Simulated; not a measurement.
# Cs2SiF6: a trial structure relaxed, part 2 of 3

Aim: relax Cs2SiF6 from this start, structure reported for this formula (Fm-3m, No. 225), and see where it ends.

DFT PBE, scalar-relativistic, plane waves, PAW. Earlier steps stand in the parts before.

### Step 3. Coarse relaxation

The input, input.yaml:

```yaml
crystal:
  lattice:
    - [0.0, 4.445, 4.445]
    - [4.445, 0.0, 4.445]
    - [4.445, 4.445, 0.0]
  atoms:
    - { symbol: Cs, position: [0.25, 0.25, 0.25] }
    - { symbol: Cs, position: [0.75, 0.75, 0.75] }
    - { symbol: Si, position: [0.0, 0.0, 0.0] }
    - { symbol: F, position: [0.79, 0.21, 0.21] }
    - { symbol: F, position: [0.21, 0.79, 0.21] }
    - { symbol: F, position: [0.21, 0.79, 0.79] }
    - { symbol: F, position: [0.79, 0.21, 0.79] }
    - { symbol: F, position: [0.21, 0.21, 0.79] }
    - { symbol: F, position: [0.79, 0.79, 0.21] }
basis:
  ecutwfc: 420
kpoints:
  mp_grid: { grid: [4, 4, 4] }
hamiltonian:
  xc: pbe
scf:
  occupations: { method: gaussian, width: 0.1 }
  lower_state_search: "off"
output:
  forces: true
  stress: true
  eigenvalues: true
relax:
  adjacent_minimum: "off"
  f_tol: 0.04
  max_steps: 70
  cell: { stress_tol: 0.4 }
```

Started as:

```console
dft run input.yaml --threads 1 --pin off --max-ram 2560MiB --backend cpu --events-out ev --progress --plain --runs-dir out
```

What it wrote:

```text
Warning: RAYON_NUM_THREADS=1 ignored (pool sized by the plan → 1); use --threads N
Engine: dft, aarch64-unknown-linux-gnu
Pseudopotentials: kind: paw
Pseudopotential: Cs, paw, valence charge 9, recommended cutoff 420 eV (normal), Cs.paw
Pseudopotential: Si, paw, valence charge 4, recommended cutoff 420 eV (normal), Si.paw
Pseudopotential: F, paw, valence charge 7, recommended cutoff 420 eV (normal), F.paw
Functional definition: PBE
  parameter kappa = 0.804
  parameter beta = 0.06672455060314922
  exchange = pbe_x(kappa = kappa, mu = beta*pi^2/3)
  correlation = pbe_c(beta = beta)
Crystal: 9 atoms, lattice volume = 175.649 Å³
Basis set: ecut = 420 eV, 3479 PW (Γ), exchange–correlation on 90×90×90 points (8 copies of the dense FFT grid, shifted against one another)
Bands: 41, of which v1, the nominal top of the filled ones, is band 32 counted from 1 (31 counted from 0)
Symmetry: 48 space group operations
Space group: Fm-3m (ITA 225), of the structure as read, at distance tolerance 5.6e-5 Å
k-points: 8 of 64
Non-local potential: Cs, projectors of the file, l = 0: 3, l = 1: 2, l = 2: 2, l = 3: 2
Non-local potential: Si, projectors of the file, l = 0: 2, l = 1: 2, l = 2: 2
Non-local potential: F, projectors of the file, l = 0: 2, l = 1: 2, l = 2: 1
PAW form: soft (Blöchl's): semilocal exchange-correlation on the pseudo side does not see the compensation charge
PAW one-centre angular grid: Cs, 194 points (default); XC on 64 Gauss nodes
PAW one-centre angular grid: Si, 110 points (default); XC on 64 Gauss nodes
PAW one-centre angular grid: F, 110 points (default); XC on 64 Gauss nodes
Initial density: superposition of atomic densities (neutral atoms: chi_scale 0, normalization atom), corrected by the library's trained network
Initial wavefunctions: pseudopotential atomic-orbital guess
Functional: x = pbe(κ = 0.804, μ = 0.2195149727645171), c = pbe(β = 0.06672455060314922)
SCF iter   1: F=—  HF=-16837.969544 eV  |F-HF|=—  |Δ(HF+E_count)|=         —  Δρ=5.30e-4  dr2=9.92e-5  ethr=1.77e-3  ⟨swp⟩=7.9  Hψ=1689  notcnv=0  defer=1
preconditioner: auto → Resta (q_TF=auto, 2.306 Å⁻¹)  ε∞=2.9  [insulator: Δε(μ)=6.211 eV  Ē_g=16.293 eV  σ=0.100 eV  W_gap=1.00  n_scr=26 (ndim 8)  ℏωp=22.4 eV  f_vac=0.144  D(μ)=0.00/eV (n_scr^D=0)  ε∞_Penn≈2.9]
SCF iter   2: F=—  HF=-16837.971065 eV  |F-HF|=—  |Δ(HF+E_count)|=   1.52e-3  Δρ=3.24e-4  dr2=5.59e-5  ethr=1.55e-7  ⟨swp⟩=3.0  Hψ=747  notcnv=0  defer=1
SCF iter   3: F=—  HF=-16837.971278 eV  |F-HF|=—  |Δ(HF+E_count)|=   2.13e-4  Δρ=1.55e-4  dr2=1.41e-5  ethr=8.74e-8  ⟨swp⟩=2.0  Hψ=556  notcnv=0  defer=1
SCF iter   4: F=—  HF=-16837.971306 eV  |F-HF|=—  |Δ(HF+E_count)|=   2.77e-5  Δρ=4.04e-5  dr2=1.77e-6  ethr=2.20e-8  ⟨swp⟩=2.0  Hψ=495  notcnv=0  defer=1
SCF iter   5: F=—  HF=-16837.971307 eV  |F-HF|=—  |Δ(HF+E_count)|=   1.38e-6  Δρ=1.64e-5  dr2=4.36e-7  ethr=2.76e-9  ⟨swp⟩=3.0  Hψ=644  notcnv=0  defer=1
SCF iter   6: F=-16837.971307 eV  HF=-16837.971307 eV  |F-HF|=5.22e-9  |Δ(HF+E_count)|=   6.01e-8  Δρ=2.36e-6  dr2=1.02e-8  ethr=1.56e-10  ⟨swp⟩=8.2  Hψ=1620  notcnv=0
SCF 1 converged in 6 iterations: F = -16837.971307 eV  dr2 = 1.02e-8
relax step   1: F+E_penalty+E_count = -16837.97130703 eV  Δ(F+E_penalty+E_count) = +0.000e0 eV  max|allowed force component| = 2.571e0 eV/Å  Δτ_max = 0.0000 Å  P = -6.683 GPa  Ω = 175.649 Å³  (6 SCF iters, dr2 threshold 1.00e-7 eV, accepted)
Crystal: 9 atoms, lattice volume = 197.272 Å³
Basis set: ecut = 420 eV, 3839 PW (Γ), exchange–correlation on 90×90×90 points (8 copies of the dense FFT grid, shifted against one another)
Initial density: handed on by an earlier stage of this run
Initial wavefunctions: those handed on with the density
iter 1 solved again at ethr=7.16e-4 eV; its pass at ethr=3.10e-3 eV (dr2=4.58e-1 eV) is discarded
SCF iter   1: F=—  HF=-16838.945779 eV  |F-HF|=—  |Δ(HF+E_count)|=         —  Δρ=3.08e-2  dr2=4.56e-1  ethr=7.16e-4  ⟨swp⟩=1.0  Hψ=1923  notcnv=0
preconditioner: auto → Resta (q_TF=auto, 2.262 Å⁻¹)  ε∞=2.7  [insulator: Δε(μ)=6.924 eV  Ē_g=16.377 eV  σ=0.100 eV  W_gap=1.00  n_scr=50 (ndim 8)  ℏωp=21.2 eV  f_vac=0.207  D(μ)=0.00/eV (n_scr^D=0)  ε∞_Penn≈2.7  vacuum switching on, ρ_ref=1.9e-2 e/Å³]
SCF iter   2: F=—  HF=-16838.882372 eV  |F-HF|=—  |Δ(HF+E_count)|=   6.34e-2  Δρ=1.39e-2  dr2=7.94e-2  ethr=7.13e-4  ⟨swp⟩=2.6  Hψ=551  notcnv=0
SCF iter   3: F=—  HF=-16838.882740 eV  |F-HF|=—  |Δ(HF+E_count)|=   3.68e-4  Δρ=5.48e-3  dr2=1.56e-2  ethr=1.24e-4  ⟨swp⟩=2.0  Hψ=535  notcnv=0  defer=4
SCF iter   4: F=—  HF=-16838.881873 eV  |F-HF|=—  |Δ(HF+E_count)|=   8.67e-4  Δρ=5.71e-4  dr2=3.40e-4  ethr=2.43e-5  ⟨swp⟩=2.5  Hψ=526  notcnv=0  defer=4
SCF iter   5: F=—  HF=-16838.881987 eV  |F-HF|=—  |Δ(HF+E_count)|=   1.14e-4  Δρ=5.65e-5  dr2=3.88e-6  ethr=5.31e-7  ⟨swp⟩=2.5  Hψ=621  notcnv=0  defer=18
SCF iter   6: F=-16838.881989 eV  HF=-16838.881989 eV  |F-HF|=2.01e-8  |Δ(HF+E_count)|=   1.94e-6  Δρ=7.31e-6  dr2=8.86e-8  ethr=1.41e-9  ⟨swp⟩=11.1  Hψ=1692  notcnv=0
SCF 2 converged in 6 iterations: F = -16838.881989 eV  dr2 = 8.86e-8
relax step   2: F+E_penalty+E_count = -16838.88198904 eV  Δ(F+E_penalty+E_count) = -9.107e-1 eV  max|allowed force component| = 1.421e0 eV/Å  Δτ_max = 0.1445 Å  P = -5.544 GPa  Ω = 197.272 Å³  energy of the carried Pulay correction = -5.483e-2 eV  (6 SCF iters, dr2 threshold 9.00e-7 eV, accepted)
Crystal: 9 atoms, lattice volume = 180.733 Å³
Basis set: ecut = 420 eV, 3527 PW (Γ), exchange–correlation on 90×90×90 points (8 copies of the dense FFT grid, shifted against one another)
iter 1 solved again at ethr=1.96e-4 eV; its pass at ethr=3.10e-3 eV (dr2=1.25e-1 eV) is discarded
SCF iter   1: F=—  HF=-16839.119099 eV  |F-HF|=—  |Δ(HF+E_count)|=         —  Δρ=1.69e-2  dr2=1.25e-1  ethr=1.96e-4  ⟨swp⟩=1.6  Hψ=1890  notcnv=0
preconditioner: auto → Resta (q_TF=auto, 2.295 Å⁻¹)  ε∞=2.8  [insulator: Δε(μ)=7.044 eV  Ē_g=16.677 eV  σ=0.100 eV  W_gap=1.00  n_scr=26 (ndim 8)  ℏωp=22.1 eV  f_vac=0.192  D(μ)=0.00/eV (n_scr^D=0)  ε∞_Penn≈2.8]
SCF iter   2: F=—  HF=-16839.097746 eV  |F-HF|=—  |Δ(HF+E_count)|=   2.14e-2  Δρ=6.89e-3  dr2=1.82e-2  ethr=1.95e-4  ⟨swp⟩=2.1  Hψ=609  notcnv=0
SCF iter   3: F=—  HF=-16839.099293 eV  |F-HF|=—  |Δ(HF+E_count)|=   1.55e-3  Δρ=2.91e-3  dr2=3.99e-3  ethr=2.85e-5  ⟨swp⟩=2.0  Hψ=470  notcnv=0
SCF iter   4: F=—  HF=-16839.099876 eV  |F-HF|=—  |Δ(HF+E_count)|=   5.82e-4  Δρ=2.62e-4  dr2=1.15e-4  ethr=6.24e-6  ⟨swp⟩=2.2  Hψ=577  notcnv=0
SCF iter   5: F=—  HF=-16839.100028 eV  |F-HF|=—  |Δ(HF+E_count)|=   1.52e-4  Δρ=3.57e-5  dr2=2.85e-6  ethr=1.80e-7  ⟨swp⟩=2.1  Hψ=532  notcnv=0
SCF iter   6: F=-16839.100025 eV  HF=-16839.100025 eV  |F-HF|=3.06e-7  |Δ(HF+E_count)|=   2.65e-6  Δρ=7.23e-6  dr2=1.42e-7  ethr=1.41e-9  ⟨swp⟩=7.9  Hψ=1472  notcnv=0
SCF 3 converged in 6 iterations: F = -16839.100025 eV  dr2 = 1.42e-7
relax step   3: F+E_penalty+E_count = -16839.10002485 eV  Δ(F+E_penalty+E_count) = -2.180e-1 eV  max|allowed force component| = 1.395e0 eV/Å  Δτ_max = 0.0665 Å  P = +4.422 GPa  Ω = 180.733 Å³  energy of the carried Pulay correction = -1.349e-2 eV  (6 SCF iters, dr2 threshold 9.00e-7 eV, accepted)
Crystal: 9 atoms, lattice volume = 183.129 Å³
iter 1 solved again at ethr=7.90e-5 eV; its pass at ethr=3.10e-3 eV (dr2=5.05e-2 eV) is discarded
SCF iter   1: F=—  HF=-16839.294157 eV  |F-HF|=—  |Δ(HF+E_count)|=         —  Δρ=1.09e-2  dr2=5.17e-2  ethr=7.90e-5  ⟨swp⟩=1.2  Hψ=1631  notcnv=0
preconditioner: auto → Resta (q_TF=auto, 2.290 Å⁻¹)  ε∞=2.8  [insulator: Δε(μ)=6.878 eV  Ē_g=16.473 eV  σ=0.100 eV  W_gap=1.00  n_scr=26 (ndim 8)  ℏωp=22.0 eV  f_vac=0.191  D(μ)=0.00/eV (n_scr^D=0)  ε∞_Penn≈2.8]
SCF iter   2: F=—  HF=-16839.284667 eV  |F-HF|=—  |Δ(HF+E_count)|=   9.49e-3  Δρ=4.62e-3  dr2=5.82e-3  ethr=7.90e-5  ⟨swp⟩=2.1  Hψ=600  notcnv=0
SCF iter   3: F=—  HF=-16839.284930 eV  |F-HF|=—  |Δ(HF+E_count)|=   2.62e-4  Δρ=2.15e-3  dr2=1.29e-3  ethr=9.09e-6  ⟨swp⟩=2.0  Hψ=408  notcnv=0
SCF iter   4: F=—  HF=-16839.285138 eV  |F-HF|=—  |Δ(HF+E_count)|=   2.08e-4  Δρ=7.99e-5  dr2=1.28e-5  ethr=2.02e-6  ⟨swp⟩=3.0  Hψ=655  notcnv=0
SCF iter   5: F=—  HF=-16839.285211 eV  |F-HF|=—  |Δ(HF+E_count)|=   7.33e-5  Δρ=1.56e-5  dr2=5.68e-7  ethr=1.41e-9  ⟨swp⟩=8.4  Hψ=1560  notcnv=0
SCF iter   6: F=-16839.285211 eV  HF=-16839.285211 eV  |F-HF|=2.99e-8  |Δ(HF+E_count)|=   1.87e-7  Δρ=3.27e-6  dr2=5.53e-8  ethr=8.87e-10  ⟨swp⟩=2.0  Hψ=1097  notcnv=0
SCF 4 converged in 6 iterations: F = -16839.285211 eV  dr2 = 5.53e-8
relax step   4: F+E_penalty+E_count = -16839.28521115 eV  Δ(F+E_penalty+E_count) = -1.852e-1 eV  max|allowed force component| = 2.190e-1 eV/Å  Δτ_max = 0.0492 Å  P = -0.442 GPa  Ω = 183.129 Å³  energy of the carried Pulay correction = -1.971e-2 eV  (6 SCF iters, dr2 threshold 9.00e-7 eV, accepted)
Crystal: 9 atoms, lattice volume = 184.768 Å³
Basis set: ecut = 420 eV, 3695 PW (Γ), exchange–correlation on 90×90×90 points (8 copies of the dense FFT grid, shifted against one another)
iter 1 solved again at ethr=4.32e-6 eV; its pass at ethr=3.10e-3 eV (dr2=2.77e-3 eV) is discarded
SCF iter   1: F=—  HF=-16839.287900 eV  |F-HF|=—  |Δ(HF+E_count)|=         —  Δρ=2.52e-3  dr2=2.89e-3  ethr=4.32e-6  ⟨swp⟩=2.0  Hψ=1445  notcnv=0
preconditioner: auto → Resta (q_TF=auto, 2.286 Å⁻¹)  ε∞=2.7  [insulator: Δε(μ)=6.966 eV  Ē_g=16.541 eV  σ=0.100 eV  W_gap=1.00  n_scr=26 (ndim 8)  ℏωp=21.9 eV  f_vac=0.194  D(μ)=0.00/eV (n_scr^D=0)  ε∞_Penn≈2.7]
SCF iter   2: F=—  HF=-16839.287434 eV  |F-HF|=—  |Δ(HF+E_count)|=   4.66e-4  Δρ=1.15e-3  dr2=4.62e-4  ethr=4.32e-6  ⟨swp⟩=2.0  Hψ=520  notcnv=0
SCF iter   3: F=—  HF=-16839.287496 eV  |F-HF|=—  |Δ(HF+E_count)|=   6.21e-5  Δρ=4.63e-4  dr2=1.04e-4  ethr=7.22e-7  ⟨swp⟩=2.0  Hψ=408  notcnv=0
SCF iter   4: F=—  HF=-16839.287479 eV  |F-HF|=—  |Δ(HF+E_count)|=   1.72e-5  Δρ=4.62e-5  dr2=3.81e-6  ethr=1.63e-7  ⟨swp⟩=2.6  Hψ=599  notcnv=0
SCF iter   5: F=-16839.287477 eV  HF=-16839.287477 eV  |F-HF|=1.41e-7  |Δ(HF+E_count)|=   1.17e-6  Δρ=6.08e-6  dr2=1.14e-7  ethr=1.41e-9  ⟨swp⟩=7.4  Hψ=1443  notcnv=0
SCF 5 converged in 5 iterations: F = -16839.287477 eV  dr2 = 1.14e-7
relax step   5: F+E_penalty+E_count = -16839.28747727 eV  Δ(F+E_penalty+E_count) = -2.266e-3 eV  max|allowed force component| = 2.674e-2 eV/Å  Δτ_max = 0.0124 Å  P = -0.116 GPa  Ω = 184.768 Å³  energy of the carried Pulay correction = -2.392e-2 eV  (5 SCF iters, dr2 threshold 9.00e-7 eV, accepted)
Initial wavefunctions: pseudopotential atomic-orbital guess (no wavefunctions were taken with the density)
iter 1 solved again at ethr=3.06e-7 eV; its pass at ethr=3.10e-3 eV (dr2=1.96e-4 eV) is discarded
SCF iter   1: F=—  HF=-16839.318530 eV  |F-HF|=—  |Δ(HF+E_count)|=         —  Δρ=5.62e-4  dr2=8.32e-5  ethr=3.06e-7  ⟨swp⟩=3.0  Hψ=2725  notcnv=0
preconditioner: auto → Resta (q_TF=auto, 2.286 Å⁻¹)  ε∞=2.8  [insulator: Δε(μ)=6.929 eV  Ē_g=16.515 eV  σ=0.100 eV  W_gap=1.00  n_scr=26 (ndim 8)  ℏωp=21.9 eV  f_vac=0.195  D(μ)=0.00/eV (n_scr^D=0)  ε∞_Penn≈2.8]
SCF iter   2: F=—  HF=-16839.319314 eV  |F-HF|=—  |Δ(HF+E_count)|=   7.84e-4  Δρ=2.36e-4  dr2=1.90e-5  ethr=1.30e-7  ⟨swp⟩=2.0  Hψ=582  notcnv=0
SCF iter   3: F=—  HF=-16839.319599 eV  |F-HF|=—  |Δ(HF+E_count)|=   2.85e-4  Δρ=9.77e-5  dr2=2.09e-6  ethr=2.97e-8  ⟨swp⟩=2.0  Hψ=474  notcnv=0
SCF iter   4: F=—  HF=-16839.319757 eV  |F-HF|=—  |Δ(HF+E_count)|=   1.58e-4  Δρ=2.94e-6  dr2=1.40e-8  ethr=3.26e-9  ⟨swp⟩=2.0  Hψ=584  notcnv=0
SCF iter   5: F=-16839.319757 eV  HF=-16839.319757 eV  |F-HF|=2.18e-11  |Δ(HF+E_count)|=   6.13e-9  Δρ=5.02e-7  dr2=2.50e-10  ethr=9.00e-12  ⟨swp⟩=7.8  Hψ=1584  notcnv=0
SCF 6 converged in 5 iterations: F = -16839.319757 eV  dr2 = 2.50e-10
relax step   6: F+E_penalty+E_count = -16839.31975662 eV  Δ(F+E_penalty+E_count) = -3.228e-2 eV  max|allowed force component| = 2.181e-2 eV/Å  Δτ_max = 0.0000 Å  P = +0.209 GPa  Ω = 184.768 Å³  stress off target by 2.09e-1 GPa  SCF on the basis re-selected at this cell (its energy is not comparable with the rows above)  (5 SCF iters)
basis re-selected at this cell: Δ(F+E_penalty+E_count) = -3.228e-2 eV, ΔP = +0.325 GPa vs the last step (what re-selecting the basis moved, of the pressure what is left beyond the Pulay correction that the steps carried, after the strain that the cell walked since its last selection, with what the two solves' SCF thresholds leave and, on support functions, any second-order correction that the steps lacked; it is no measure of the basis error at this ecutwfc). This SCF's stress stands 2.09e-1 GPa from its target on what of the cell is left free (relax.cell.stress_tol is 4.00e-1 GPa) and its largest allowed force component is 2.18e-2 eV/Å (relax.f_tol is 4.00e-2 eV/Å): within both
SCF converged after 5 iterations
Free energy (F): -16839.319757 eV
Harris-Foulkes:  -16839.319757 eV  (|F-HF|=2.18e-11)
Internal energy: -16839.319757 eV  (E = F + TS)
E sigma→0 (E₀):  -16839.319757 eV
Fermi energy:    3.933945 eV
--- Per-component energies (eV) ---
  E_band       = -395.583935
  E_kinetic    = 1578.094225
  E_local      = -5509.198968  (includes V_loc(G=0)·N_el)
  E_nonlocal   = 521.178518
  E_hartree    = 2187.563776
  E_xc         = -887.050311
  E_vxc        = -919.439099  (∫ρ·V_xc dr)
  E_paw        = -11850.067833  (= ΣΔE_a)
  E_vpaw       = -441.358454  (= ΣTr[D̂ρ^β])
  E_aug_tail   = 0.012278  (compensation charges beyond the density's cutoff)
  E_ewald      = -2879.851443
  E_smearing   = -0.000000  (= −TS)
  E_closure    = 0.000000  (closes the sum)
  Σ components = -16839.319757   (vs F -16839.319757, Δ=0.00e0)
--- Forces (eV/Å), atoms counted from 1 ---
  atom   1  Cs     0.00000000     0.00000000     0.00000000
  atom   2  Cs    -0.00000000    -0.00000000    -0.00000000
  atom   3  Si    -0.00000000     0.00000000     0.00000000
  atom   4  F     -0.02181046    -0.00000000    -0.00000000
  atom   5  F      0.00000000    -0.02181046     0.00000000
  atom   6  F      0.02181046     0.00000000     0.00000000
  atom   7  F     -0.00000000     0.02181046    -0.00000000
  atom   8  F     -0.00000000    -0.00000000    -0.02181046
  atom   9  F      0.00000000     0.00000000     0.02181046
  max |Σ_I F_I| component: 4.69e-18 eV/Å
--- Stress (GPa, compression-positive) ---
        0.208792      -0.000000      -0.000000
       -0.000000       0.208792      -0.000000
       -0.000000      -0.000000       0.208792
  P = ⅓ Tr σ = 0.2088 GPa (2.088 kbar)
--- Band table (eV; the first three rows and the last of 8) ---
  k-point 0: bands = ["-21.0210", "-19.8512", "-19.8512", "-19.8512", "-19.3689", "-19.3689", "-16.7980", "-16.7613", "-5.2342", "-4.1835", "-4.1835", "-4.1835", "-3.8674", "-3.8674", "-3.8674", "-2.7896", "-2.7896", "-2.7896", "-1.3104", "-1.3104", "-1.3104", "-1.2222", "-1.2222", "-0.3265", "-0.3265", "-0.3265", "-0.1621", "-0.1621", "-0.1621", "0.4633", "0.4633", "0.4633", "7.4026", "9.0905", "9.0905", "9.7574", "9.7574", "9.7574", "11.9034", "11.9034", "11.9034"]
  k-point 1: bands = ["-21.0129", "-19.8593", "-19.8504", "-19.8504", "-19.3702", "-19.3702", "-16.7957", "-16.7717", "-5.2219", "-4.0842", "-4.0842", "-3.9708", "-3.8364", "-3.8364", "-3.7424", "-2.9195", "-2.8656", "-2.8656", "-1.5848", "-1.4274", "-1.4274", "-1.2296", "-1.2296", "-0.3399", "-0.3399", "-0.3135", "-0.2871", "-0.1534", "-0.1534", "0.4484", "0.4524", "0.4524", "8.0003", "9.4785", "9.4785", "9.6559", "10.1270", "10.1270", "11.6575", "11.6575", "11.6789"]
  k-point 2: bands = ["-21.0048", "-19.8676", "-19.8496", "-19.8496", "-19.3716", "-19.3716", "-16.7905", "-16.7850", "-5.2081", "-3.9259", "-3.9259", "-3.8521", "-3.8521", "-3.6980", "-3.5539", "-3.1151", "-2.9519", "-2.9519", "-1.9245", "-1.5454", "-1.5454", "-1.2315", "-1.2315", "-0.3965", "-0.3733", "-0.3733", "-0.2999", "-0.1278", "-0.1278", "0.4327", "0.4384", "0.4384", "8.8780", "9.5150", "10.2074", "10.2074", "10.5845", "10.5845", "11.2008", "11.2008", "11.3280"]
  k-point 7: bands = ["-20.9994", "-19.8588", "-19.8588", "-19.8538", "-19.3749", "-19.3701", "-16.7904", "-16.7904", "-5.2059", "-3.9273", "-3.7772", "-3.7772", "-3.7633", "-3.5840", "-3.4521", "-3.0932", "-3.0724", "-3.0724", "-1.8519", "-1.8519", "-1.6815", "-1.2910", "-1.2378", "-0.3930", "-0.3930", "-0.2850", "-0.2630", "-0.2630", "-0.1750", "0.4088", "0.4367", "0.4367", "9.2167", "9.6449", "9.6449", "10.2676", "10.4876", "10.4876", "11.1446", "11.5189", "11.5794"]
--- Relaxed structure (5 steps of the walk, 5 accepted, 1 SCFs on fresh bases) ---
  F+E_penalty+E_count = -16839.31975662 eV   max|allowed force component| = 2.181e-2 eV/Å   (the final SCF, on the basis selected at the relaxed cell)
  cell:  # Å, volume = 184.7679 Å³
    - [7.260905146876216e-34, 4.520628507995704, 4.520628507995704]
    - [4.520628507995704, -1.0445512667435958e-33, 4.520628507995704]
    - [4.520628507995704, 4.520628507995704, 7.133520846053828e-34]
  atoms:
    - { symbol: Cs, position: [0.25, 0.25, 0.25] }
    - { symbol: Cs, position: [0.75, 0.75, 0.75] }
    - { symbol: Si, position: [1.5176933298134792e-18, 9.973413310202863e-19, -9.973413310202866e-19] }
    - { symbol: F, position: [0.8096000983358661, 0.1903999016641339, 0.1903999016641339] }
    - { symbol: F, position: [0.1903999016641339, 0.8096000983358661, 0.1903999016641339] }
    - { symbol: F, position: [0.190399901664134, 0.809600098335866, 0.809600098335866] }
    - { symbol: F, position: [0.809600098335866, 0.190399901664134, 0.809600098335866] }
    - { symbol: F, position: [0.1903999016641339, 0.1903999016641339, 0.8096000983358661] }
    - { symbol: F, position: [0.809600098335866, 0.809600098335866, 0.190399901664134] }
```

Run time: 20 s. Hardware: 1 thread of Arm Neoverse V2, shared host; peak memory 0.44 GiB.

The steps of the relaxation:

| step | energy from step 1 (eV/cell) | largest force component (eV/Å) | pressure (GPa) | volume (Å³) |
| --- | --- | --- | --- | --- |
| 1 | 0.0000 | 2.5707 | -6.68 | 175.65 |
| 2 | -0.9107 | 1.4215 | -5.54 | 197.27 |
| 3 | -1.1287 | 1.3949 | 4.42 | 180.73 |
| 4 | -1.3139 | 0.2190 | -0.44 | 183.13 |
| 5 | -1.3162 | 0.0267 | -0.12 | 184.77 |
| 6 | -1.3485 | 0.0218 | 0.21 | 184.77 |

Step 1 is the start. Step 6 repeats the geometry before it on a plane-wave basis chosen anew for that cell, so its energy need not be comparable with the rows above.

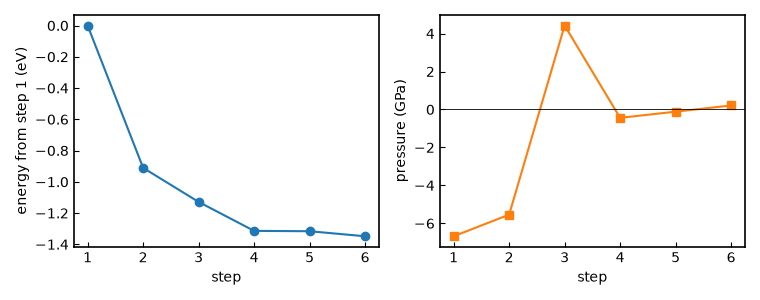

Energy and pressure along the relaxation.

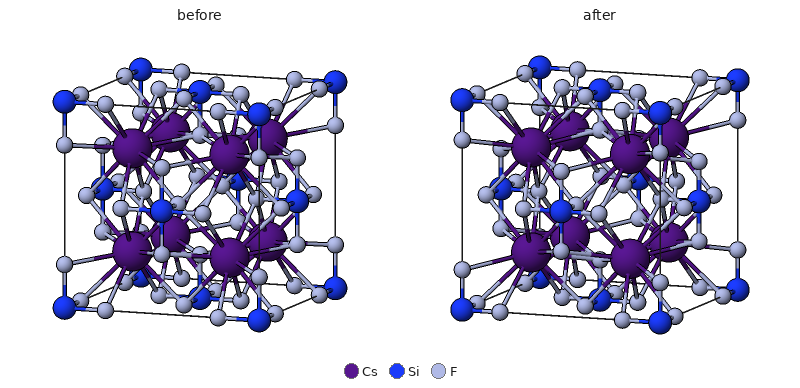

The structure before (left) and after (right) the relaxation, drawn at the same scale.

Lengths and angles in the start's conventional setting:

|  | before | after | change |
| --- | --- | --- | --- |
| a (Å) | 8.890 | 9.041 | +1.7 % |
| b (Å) | 8.890 | 9.041 | +1.7 % |
| c (Å) | 8.890 | 9.041 | +1.7 % |
| volume (Å³/atom) | 19.52 | 20.53 | +5.2 % |
| shortest distance (Å) | 1.867 | 1.721 | -7.8 % |
| space group (0.01 Å) | Fm-3m | Fm-3m | same |

The run keeps the 48 symmetry operations of the start, so it could not have lowered the symmetry.

(Part 2 of 3 ends here.)
